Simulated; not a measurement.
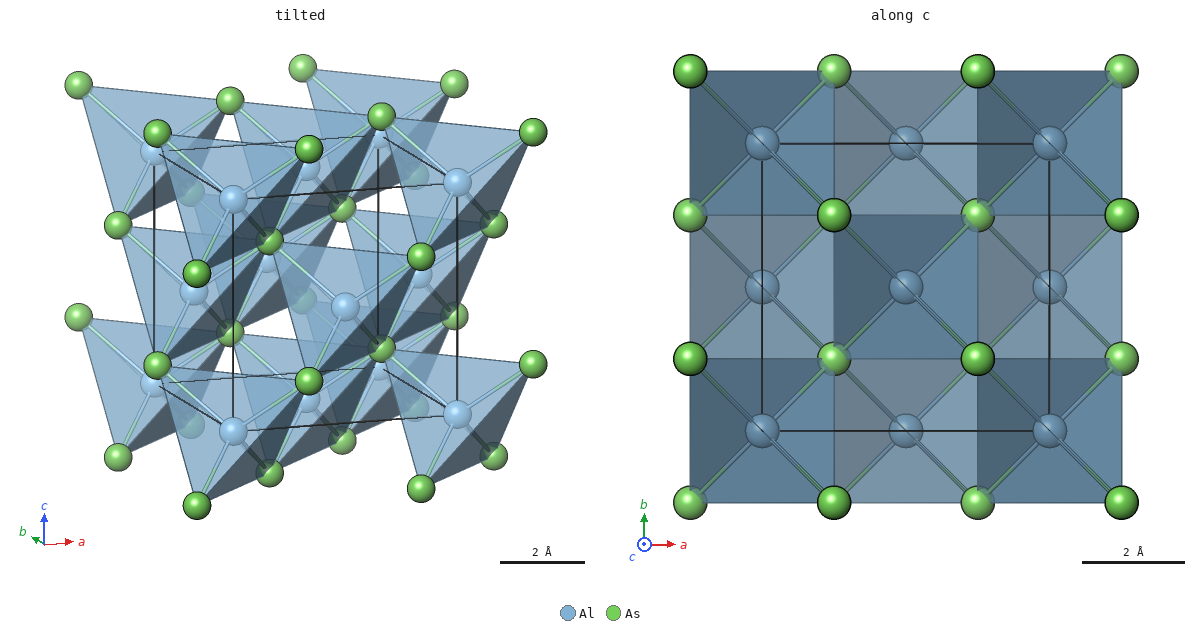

Polyhedral model, viewed slightly off an axis and along the c axis. Lines trace the edges of the conventional unit cell. A few atoms beyond the faces are included.

AlAs, zinc blende (sphalerite type), space group F-43m (No. 216), a = 5.678 Å, b = 5.678 Å, c = 5.678 Å, α = 90.00°, β = 90.00°, γ = 90.00°. Its origin is a structure as deposited in the Crystallography Open Database. Earlier steps of the study may have refined or changed the cell and positions. A calculation with the program used it as input.

This one geometry was computed with an electronic-structure code (DFT, plane waves, PAW) at six levels of theory: PBE, PBE0, LDA, Hartree-Fock, dielectric-dependent PBE0 (fraction 1/eps_inf of PBE) and HSE06. It was relaxed beforehand with r2SCAN.

**Which level gives the highest pressure at this volume, and what does that say about its equilibrium volume?**

Highest: Hartree-Fock (3.1 GPa), which points to the largest equilibrium volume. Lowest, with the smallest volume: LDA (-1.9 GPa). Levels within 0.5 GPa of each other can't be told apart.

**How does the band gap change with the level of theory?**

LDA: a gap of 1.37 eV, indirect; PBE: a gap of 1.46 eV, indirect; dielectric-dependent PBE0 (fraction 1/eps_inf of PBE): a gap of 2.00 eV, indirect; HSE06: a gap of 2.09 eV, indirect; PBE0: a gap of 2.75 eV, indirect; Hartree-Fock: a gap of 7.39 eV, indirect.

**Collect the results in a table.**

| level | cutoff (eV) | k-mesh of the run's cell | gap (eV) | pressure (GPa) |
| --- | --- | --- | --- | --- |
| PBE | 420 | 8×8×8 | 1.46 | 1.9 |
| PBE0 | 420 | 6×6×6 | 2.75 | 0.1 |
| LDA | 420 | 8×8×8 | 1.37 | -1.9 |
| Hartree-Fock | 420 | 6×6×6 | 7.39 | 3.1 |
| dielectric-dependent PBE0 (fraction 1/eps_inf of PBE) | 420 | 6×6×6 | 2.00 | 1.1 |
| HSE06 | 420 | 6×6×6 | 2.09 | 0.2 |

Gaps are taken on the k-mesh, the band path or extra points of each run.

Run times: 6 timed runs behind this (inputs of 2 atoms) needed 1.2 to 64 s of wall time each (median 56 s), on 2 threads (processor not recorded). Among them: LDA single point, 1.2 s; PBE band structure, 1.7 s; PBE0 single point, 55 s; HSE06 single point, 57 s. Launch command: `dft run input.yaml --threads 2 --pin off --max-ram 2211MiB --backend cpu --events-out ev --progress --plain --runs-dir out`. The times give a sense of scale, and aren't a controlled comparison. The program was a development build.
